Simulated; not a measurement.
CaF$_{3}$: geometry relaxation (part 1 of 2)

- system: CaF$_{3}$ (4 atoms in the cell)
- method: DFT r2SCAN, scalar-relativistic, plane waves, PAW, spin-polarised

The structure derives from a Materials Project entry. Figures and captions count atoms from 1; the log counts them from 0 in places.

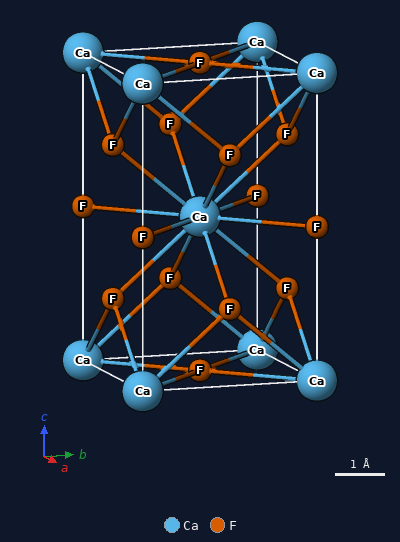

Fig. 1: The starting structure (ball-and-stick view of the cell 2 times as large as that of the calculation, set on its symmetry axes, seen slightly off an axis).

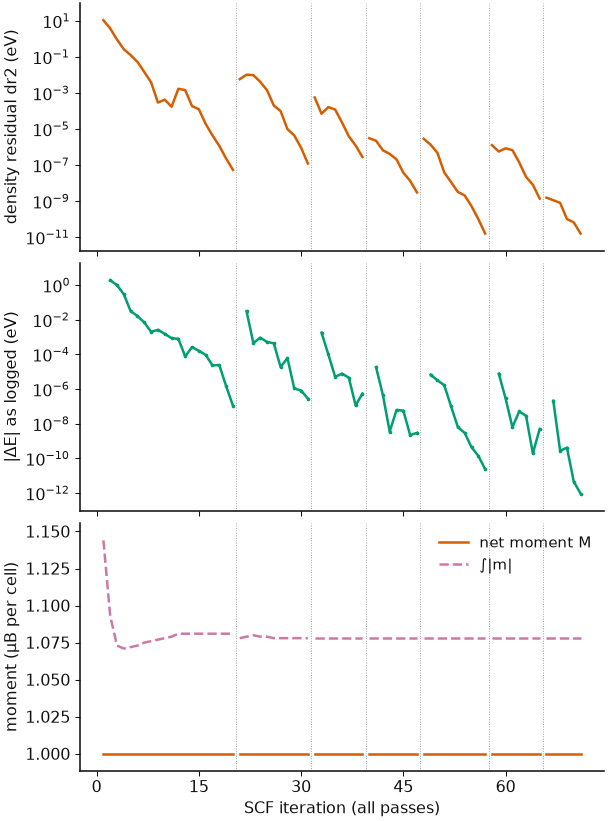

Fig. 2: Convergence of the self-consistent field: density residual dr2, size of the energy change and magnetic moment against the SCF iteration. The dotted lines part the SCF passes of the relaxation: geometry steps, rejected trials and re-solves on a re-selected basis. The 7 passes take 6 to 20 iterations each, 71 in all. The net moment stays at 1.0 μB per cell.

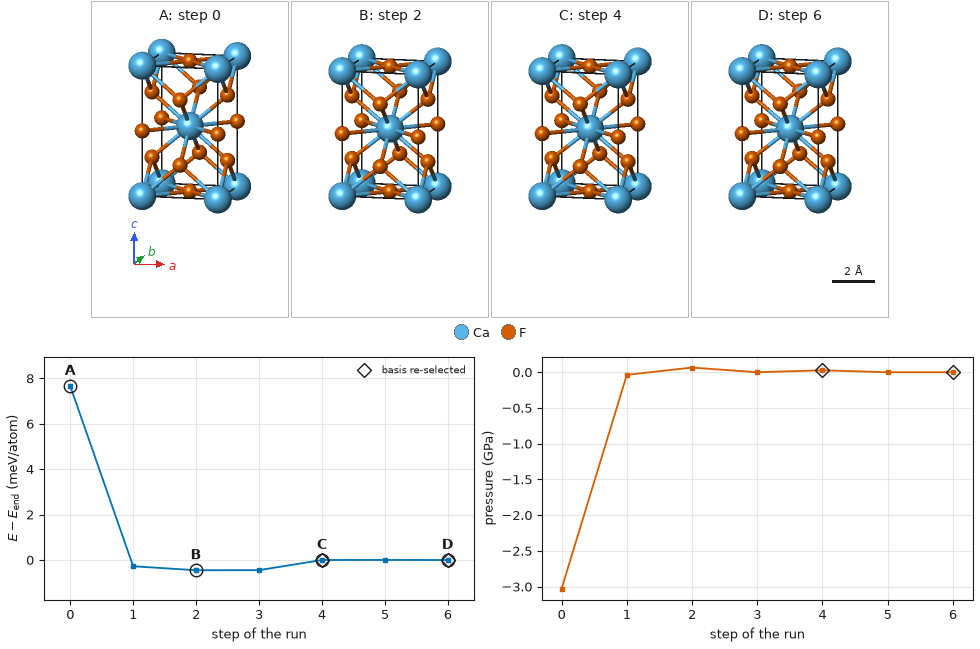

Fig. 3: Frames of the relaxation (ball-and-stick view of the cell 2 times as large as that of the calculation, set on its symmetry axes, seen slightly off an axis) above the curves, on which the letters mark them (the first geometry is step 0 here and step 1 in the log).

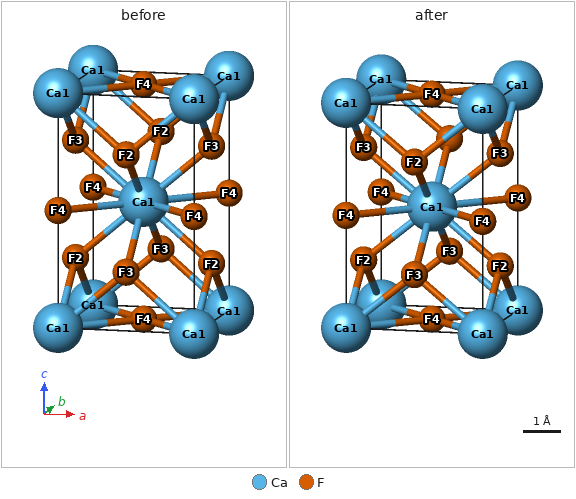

Fig. 4: Before (left) and after (right) the relaxation, at one scale (ball-and-stick view of the cell 2 times as large as that of the calculation, set on its symmetry axes, seen slightly off an axis). No atom moves by more than 0.005 Å relative to the cell. The drawn cell changes as follows: a = b 3.799 → 3.816 Å (+0.4 %), c 6.445 → 6.178 Å (−4.1 %); the volume changes by −3.3 %. Among the contacts that change: Ca1–F2 2.491 → 2.455 Å, Ca1–F4 2.686 → 2.698 Å. Among the angles that change: Ca1–F2–Ca1 99.4° → 102.0°. The space group stays I4/mmm (No. 139). After 4 geometry steps the energy has fallen by 7.7 meV per atom. All forces vanish by symmetry, so only the cell relaxes. The pressure goes from −3.03 to 0.00 GPa. The energy change given includes the shifts at the re-selections in mid-walk, which come without any move. A last SCF at the same geometry on a re-selected plane-wave basis shifts the energy by next to nothing (0.0 meV per atom). (Atoms are counted from 1 in the order of the input.)

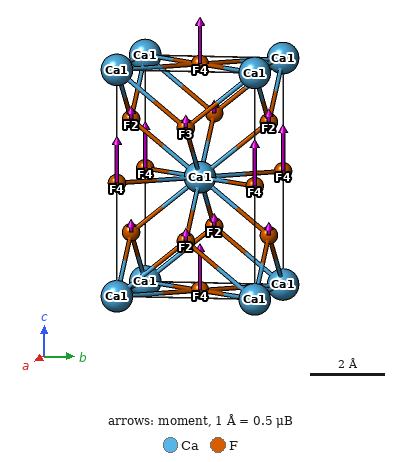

Fig. 5: Magnetic moments of the sites as pink arrows (ball-and-stick view of the cell 2 times as large as that of the calculation, set on its symmetry axes, seen slightly off an axis; atoms are numbered from 1 in the order of the input); small moments hardly show. The run is collinear, so the axis drawn is arbitrary. Site moments: F4 (0.65 μB); F2, F3 (0.19 μB). They are counted near the atoms and needn't add up to the moment of the cell.

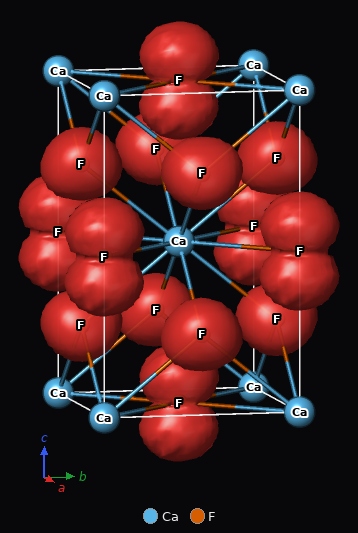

Fig. 6: Isosurface of the magnetisation density (up minus down) at +0.02 e/Å³ (red), seen slightly off an axis. Sticks mark near contacts. The outline is the cell set on symmetry axes. The cell of the calculation (4 atoms) carries 1.0 μB net. In a PAW calculation such maps are meaningful between the atoms, not at the nuclei.

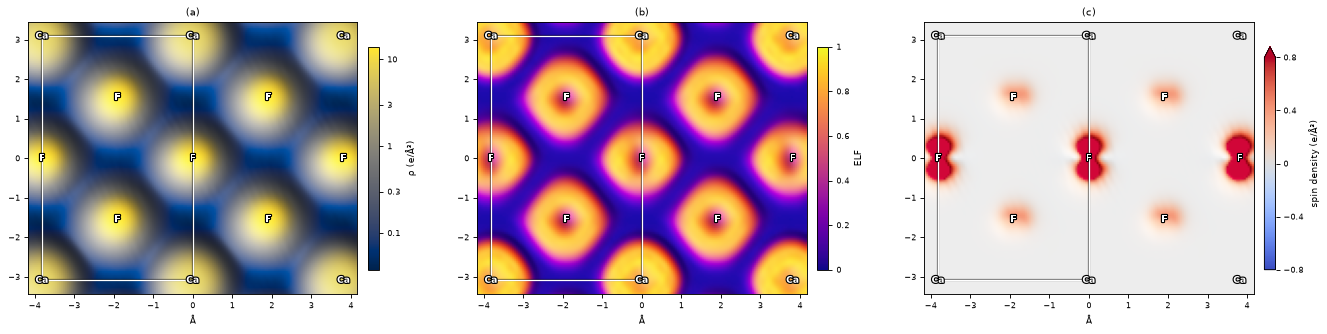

Fig. 7: (a) valence electron density; (b) electron localisation function; (c) magnetisation density (up minus down) on the (100) plane of the conventional cell. Atoms in the plane: Ca and F. Ca–F (2.45 Å): the density is about 0.17 e/Å³ at the midpoint; the ELF is about 0.05 at the midpoint; no shared pair; the contact is polar. Away from the nuclei the density in this plane falls to 0.04 e/Å³ at its lowest. The strong features right at Ca lie inside the PAW spheres (semicore, d or f shells) and say nothing about bonding. The cell of the calculation (4 atoms) carries 1.0 μB net.

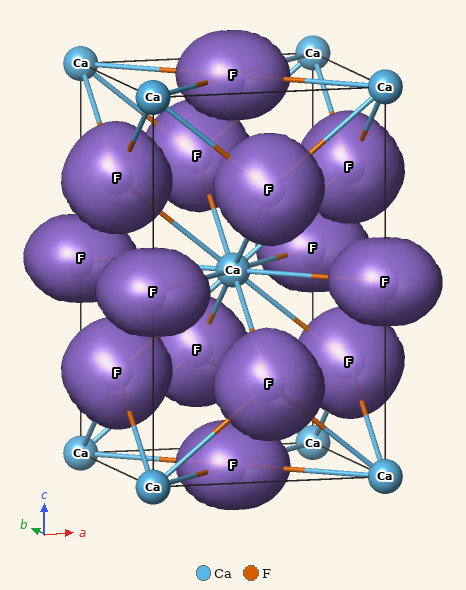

Fig. 8: Isosurface of the electron localisation function at 0.65 (purple), seen slightly off an axis. Only the valence region is drawn (cores and ρ < 0.01 e/Å³ removed). Sticks mark near contacts. The outline is the cell set on symmetry axes. Along the contacts the grid gives the following. Ca–F (2.45 Å): the ELF is about 0.05 at the midpoint; a polar contact without a shared pair, in a metal. Ca–F (2.70 Å): the ELF is about 0 at the midpoint; no shared pair; the contact is polar.

The input and output of the run follow.

## The input
```yaml
crystal:
  lattice:
    - [-1.899407, 1.899407, 3.222683]
    - [1.899407, -1.899407, 3.222683]
    - [1.899407, 1.899407, -3.222683]
  atoms:
    - { symbol: Ca, position: [0.0, 0.0, 0.0] }
    - { symbol: F, position: [0.75, 0.25, 0.5], spin: 0.21 }
    - { symbol: F, position: [0.25, 0.75, 0.5], spin: 0.21 }
    - { symbol: F, position: [0.5, 0.5, 0.0], spin: 0.7 }
basis:
  ecutwfc: 500
kpoints:
  mp_grid: { grid: [16, 16, 16] }
hamiltonian:
  xc: r2scan
scf:
  occupations: { method: gaussian, width: 0.1 }
output:
  forces: true
  stress: true
  eigenvalues: true
  populations: true
  write_density: true
  write_potential: true
  elf: true
  volumetric_format: npy
magnetization:
  spin_polarized: true
relax:
  adjacent_minimum: "off"
  f_tol: 0.005
  max_steps: 80
  cell: { stress_tol: 0.05 }
```

Launched with:
```bash
dft run input.yaml --threads 1 --pin off --max-ram 2560MiB --backend cpu --events-out ev --progress --plain --runs-dir out
```

## The program's output
```
Engine: dft, x86_64-unknown-linux-gnu
Pseudopotentials: kind: paw
Pseudopotential: Ca, paw, valence charge 10, recommended cutoff 500 eV (meta_gga), Ca.paw
Pseudopotential: F, paw, valence charge 7, recommended cutoff 500 eV (meta_gga), F.paw
Functional definition: r2SCAN
  parameter k0 = 0.174
  parameter k1 = 0.065
  parameter a1 = 4.9479
  exchange = r2scan_x(k0 = k0, k1 = k1, a1 = a1)
  correlation = r2scan_c
Crystal: 4 atoms, lattice volume = 46.506 Å³
Basis set: ecut = 500 eV, 1175 PW (Γ), exchange–correlation on 128×128×128 points (64 copies of the dense FFT grid, shifted against one another)
Bands: 21, of which v1, the nominal top of the filled ones, is band 16 counted from 1 (15 counted from 0)
Symmetry: 16 space group operations
Space group: I4/mmm (ITA 139), of the structure as read, at distance tolerance 3.6e-5 Å
Magnetic group: BNS 139.531 (UNI 1191), of the structure as read, at distance tolerance 3.6e-5 Å
k-points: 349 of 4096
Non-local potential: Ca, projectors of the file, l = 0: 3, l = 1: 2, l = 2: 2
Non-local potential: F, projectors of the file, l = 0: 2, l = 1: 2, l = 2: 1
PAW form: soft (Blöchl's): semilocal exchange-correlation on the pseudo side does not see the compensation charge
PAW frozen core: Ca, regenerated for the run's functional (the file was generated under x = pbe(κ = 0.804, μ = 0.2195149727645171), c = pbe(β = 0.06672455060314922))
PAW frozen core: F, regenerated for the run's functional (the file was generated under x = pbe(κ = 0.804, μ = 0.2195149727645171), c = pbe(β = 0.06672455060314922))
PAW one-centre angular grid: Ca, 302 points (default); XC on 160 Gauss nodes
PAW one-centre angular grid: F, 302 points (default); XC on 160 Gauss nodes
Initial density: superposition of atomic densities (chi_scale 0.1, normalization cell, long waves kept (reshape's long-wave potential 0.00 eV rms))
Starting moments: Σ|m| = 1.12 μB on 3 of 4 sites
Initial wavefunctions: pseudopotential atomic-orbital guess
Functional: x = r2scan, c = r2scan; τ floored in thin density (d = 2e-4 eV/Å³)
SCF iter   1: F=—  HF=-4257.200937 eV  |F-HF|=—  |Δ(HF+E_count)|=         —  Δρ=9.56e-2 (↑6.36e-2 ↓9.56e-2)  dr2=1.08e1  dr2_τ=7.58e-2  dr2_m=4.40e-1  M=1.000 μB ∫|m|=1.144 μB  β_m=0.30  ethr=3.10e-3  ⟨swp⟩=7.8  Hψ=88408  notcnv=0
preconditioner: auto → Kerker (q_TF=auto, 2.550 Å⁻¹)  [metal: Δε(μ)=0.004 eV  Ē_g=15.232 eV  σ=0.100 eV  W_gap=0.02  n_scr=14 (ndim 8)  ℏωp=29.3 eV  f_vac=0.000  D(μ)=1.17/eV (n_scr^D=10)]
spin=Collinear: Kerker preconditioning applied to the charge; magnetization (m = ρ↑ − ρ↓) channel mixes plain (no charge-response kernel on spin).
SCF iter   2: F=—  HF=-4255.325479 eV  |F-HF|=—  |Δ(HF+E_count)|=    1.88e0  Δρ=5.64e-2 (↑3.35e-2 ↓5.64e-2)  dr2=3.75e0  dr2_τ=3.19e-2  dr2_m=2.21e-1  M=1.000 μB ∫|m|=1.093 μB  β_m=0.30  ethr=3.10e-3  ⟨swp⟩=2.8  Hψ=31824  notcnv=0  defer=698  κ⁻¹=1.0e0(r=1)
SCF iter   3: F=—  HF=-4254.334730 eV  |F-HF|=—  |Δ(HF+E_count)|=   9.91e-1  Δρ=2.83e-2 (↑2.09e-2 ↓2.83e-2)  dr2=9.05e-1  dr2_τ=1.91e-2  dr2_m=9.21e-2  M=1.000 μB ∫|m|=1.073 μB  β_m=0.30  ethr=3.10e-3  ⟨swp⟩=3.4  Hψ=33265  notcnv=0  defer=698  κ⁻¹=1.4e-2(r=2)
SCF iter   4: F=—  HF=-4254.044259 eV  |F-HF|=—  |Δ(HF+E_count)|=   2.90e-1  Δρ=1.83e-2 (↑1.67e-2 ↓1.83e-2)  dr2=2.65e-1  dr2_τ=6.84e-3  dr2_m=7.41e-2  M=1.000 μB ∫|m|=1.071 μB  β_m=0.30  ethr=2.92e-3  ⟨swp⟩=3.5  Hψ=30175  notcnv=0  defer=698  κ⁻¹=1.2e-2(r=3)
SCF iter   5: F=—  HF=-4254.013350 eV  |F-HF|=—  |Δ(HF+E_count)|=   3.09e-2  Δρ=1.54e-2 (↑1.54e-2 ↓1.26e-2)  dr2=1.25e-1  dr2_τ=4.82e-3  dr2_m=4.29e-2  M=1.000 μB ∫|m|=1.072 μB  β_m=0.30  ethr=8.55e-4  ⟨swp⟩=3.1  Hψ=29010  notcnv=0  defer=698  κ⁻¹=1.9e-3(r=4)
SCF iter   6: F=—  HF=-4254.029550 eV  |F-HF|=—  |Δ(HF+E_count)|=   1.62e-2  Δρ=1.07e-2 (↑8.50e-3 ↓1.07e-2)  dr2=5.22e-2  dr2_τ=3.22e-3  dr2_m=1.99e-2  M=1.000 μB ∫|m|=1.073 μB  β_m=0.30  ethr=4.02e-4  ⟨swp⟩=2.3  Hψ=25224  notcnv=0  defer=698  κ⁻¹=1.3e-4(r=5)
SCF iter   7: F=—  HF=-4254.036436 eV  |F-HF|=—  |Δ(HF+E_count)|=   6.89e-3  Δρ=7.54e-3 (↑4.87e-3 ↓7.54e-3)  dr2=1.45e-2  dr2_τ=7.21e-4  dr2_m=1.35e-2  M=1.000 μB ∫|m|=1.075 μB  β_m=0.30  ethr=1.68e-4  ⟨swp⟩=2.8  Hψ=29813  notcnv=0  defer=698  κ⁻¹=1.6e-5(r=6)
SCF iter   8: F=—  HF=-4254.038435 eV  |F-HF|=—  |Δ(HF+E_count)|=   2.00e-3  Δρ=5.25e-3 (↑3.67e-3 ↓5.25e-3)  dr2=3.86e-3  dr2_τ=3.25e-4  dr2_m=7.50e-3  M=1.000 μB ∫|m|=1.076 μB  β_m=0.30  ethr=4.69e-5  ⟨swp⟩=2.0  Hψ=23716  notcnv=0  defer=698  κ⁻¹=7.6e-6(r=7)
SCF iter   9: F=—  HF=-4254.041031 eV  |F-HF|=—  |Δ(HF+E_count)|=   2.60e-3  Δρ=3.32e-3 (↑2.83e-3 ↓3.32e-3)  dr2=2.93e-4  dr2_τ=1.84e-4  dr2_m=3.94e-3  M=1.000 μB ∫|m|=1.077 μB  β_m=0.30  ethr=1.25e-5  ⟨swp⟩=2.1  Hψ=20921  notcnv=0  defer=698  κ⁻¹=2.5e-6(r=8)
SCF iter  10: F=—  HF=-4254.042554 eV  |F-HF|=—  |Δ(HF+E_count)|=   1.52e-3  Δρ=2.68e-3 (↑2.25e-3 ↓2.68e-3)  dr2=4.23e-4  dr2_τ=7.14e-5  dr2_m=2.52e-3  M=1.000 μB ∫|m|=1.078 μB  β_m=0.30  ethr=9.46e-7  ⟨swp⟩=2.0  Hψ=24299  notcnv=0  defer=698  κ⁻¹=9.3e-8(r=8)
SCF iter  11: F=—  HF=-4254.043418 eV  |F-HF|=—  |Δ(HF+E_count)|=   8.65e-4  Δρ=2.02e-3 (↑1.74e-3 ↓2.02e-3)  dr2=1.71e-4  dr2_τ=4.77e-5  dr2_m=1.48e-3  M=1.000 μB ∫|m|=1.079 μB  β_m=1.20  ethr=9.46e-7  ⟨swp⟩=2.0  Hψ=23960  notcnv=0  defer=698
Mixer restart at iter 11: flushing history
spin-set hold released at iteration 11 (site moments contracting): the magnetisation degrees of freedom join the quasi-Newton model from the next iteration; the mixer history was flushed
SCF iter  12: F=—  HF=-4254.044201 eV  |F-HF|=—  |Δ(HF+E_count)|=   7.83e-4  Δρ=1.78e-3 (↑2.95e-4 ↓1.78e-3)  dr2=1.70e-3  dr2_τ=2.62e-5  dr2_m=2.52e-4  M=1.000 μB ∫|m|=1.081 μB  β_m=1.20  ethr=5.51e-7  ⟨swp⟩=2.0  Hψ=24960  notcnv=0  defer=698  κ⁻¹=1.0e0(r=1)
SCF iter  13: F=—  HF=-4254.044276 eV  |F-HF|=—  |Δ(HF+E_count)|=   7.55e-5  Δρ=1.38e-3 (↑4.75e-4 ↓1.38e-3)  dr2=1.44e-3  dr2_τ=1.04e-5  dr2_m=9.38e-5  M=1.000 μB ∫|m|=1.081 μB  β_m=1.20  ethr=5.51e-7  ⟨swp⟩=2.3  Hψ=23105  notcnv=0  defer=698  κ⁻¹=2.6e-2(r=2)
SCF iter  14: F=—  HF=-4254.044540 eV  |F-HF|=—  |Δ(HF+E_count)|=   2.63e-4  Δρ=3.78e-4 (↑3.78e-4 ↓3.13e-4)  dr2=1.86e-4  dr2_τ=2.60e-6  dr2_m=2.49e-6  M=1.000 μB ∫|m|=1.081 μB  β_m=1.20  ethr=5.51e-7  ⟨swp⟩=2.0  Hψ=24602  notcnv=0  defer=698  κ⁻¹=1.0e-2(r=3)
SCF iter  15: F=—  HF=-4254.044699 eV  |F-HF|=—  |Δ(HF+E_count)|=   1.59e-4  Δρ=3.68e-4 (↑1.62e-4 ↓3.68e-4)  dr2=1.25e-4  dr2_τ=1.20e-6  dr2_m=1.10e-5  M=1.000 μB ∫|m|=1.081 μB  β_m=1.20  ethr=5.51e-7  ⟨swp⟩=2.0  Hψ=16721  notcnv=0  defer=698  κ⁻¹=2.1e-3(r=4)
SCF iter  16: F=—  HF=-4254.044792 eV  |F-HF|=—  |Δ(HF+E_count)|=   9.32e-5  Δρ=9.83e-5 (↑9.20e-5 ↓9.83e-5)  dr2=1.92e-5  dr2_τ=4.45e-7  dr2_m=8.38e-7  M=1.000 μB ∫|m|=1.081 μB  β_m=1.20  ethr=4.02e-7  ⟨swp⟩=2.0  Hψ=23005  notcnv=0  defer=698  κ⁻¹=1.1e-3(r=5)
SCF iter  17: F=—  HF=-4254.044769 eV  |F-HF|=—  |Δ(HF+E_count)|=   2.31e-5  Δρ=1.06e-4 (↑7.55e-5 ↓1.06e-4)  dr2=4.43e-6  dr2_τ=2.00e-7  dr2_m=2.31e-7  M=1.000 μB ∫|m|=1.081 μB  β_m=1.20  ethr=6.19e-8  ⟨swp⟩=2.0  Hψ=23623  notcnv=0  defer=698  κ⁻¹=2.8e-4(r=6)
SCF iter  18: F=—  HF=-4254.044793 eV  |F-HF|=—  |Δ(HF+E_count)|=   2.40e-5  Δρ=5.16e-5 (↑3.17e-5 ↓5.16e-5)  dr2=1.16e-6  dr2_τ=3.53e-8  dr2_m=1.57e-7  M=1.000 μB ∫|m|=1.081 μB  β_m=1.20  ethr=1.43e-8  ⟨swp⟩=2.0  Hψ=23727  notcnv=0  defer=698  κ⁻¹=8.8e-5(r=7)
SCF iter  19: F=—  HF=-4254.044795 eV  |F-HF|=—  |Δ(HF+E_count)|=   1.49e-6  Δρ=1.42e-5 (↑1.27e-5 ↓1.42e-5)  dr2=2.32e-7  dr2_τ=8.83e-9  dr2_m=4.16e-9  M=1.000 μB ∫|m|=1.081 μB  β_m=1.20  ethr=3.74e-9  ⟨swp⟩=2.0  Hψ=23972  notcnv=0  defer=698  κ⁻¹=3.7e-5(r=8)
SCF iter  20: F=-4254.044795 eV  HF=-4254.044795 eV  |F-HF|=3.05e-7  |Δ(HF+E_count)|=   1.10e-7  Δρ=9.46e-6 (↑6.78e-6 ↓9.46e-6)  dr2=5.43e-8  dr2_τ=2.22e-9  dr2_m=2.54e-9  M=1.000 μB ∫|m|=1.081 μB  ethr=3.23e-10  ⟨swp⟩=13.0  Hψ=100512  notcnv=0
SCF 1 converged in 20 iterations: F = -4254.044795 eV  dr2 = 5.43e-8
  greatest PAW one-centre occupation: 0.995 electrons in one spin orbital (limit 2), on the Ca atom at site 0 (counted from 0), in its partial waves of l = 0
relax step   1: F+E_penalty+E_count = -4254.04479507 eV  Δ(F+E_penalty+E_count) = +0.000e0 eV  max|allowed force component| = 1.952e-18 eV/Å  Δτ_max = 0.0000 Å  P = -3.027 GPa  Ω = 46.506 Å³  (20 SCF iters, dr2 threshold 1.00e-7 eV, accepted)
Crystal: 4 atoms, lattice volume = 44.945 Å³
Basis set: ecut = 500 eV, 1159 PW (Γ), exchange–correlation on 128×128×128 points (64 copies of the dense FFT grid, shifted against one another)
Initial density: handed on by an earlier stage of this run
Starting moments: Σ|m| = 1.12 μB on 3 of 4 sites; this step starts from the density that it was given
Initial wavefunctions: those handed on with the density
iter 1 solved again at ethr=1.86e-5 eV; its pass at ethr=3.10e-3 eV (dr2=5.78e-3 eV) is discarded
```
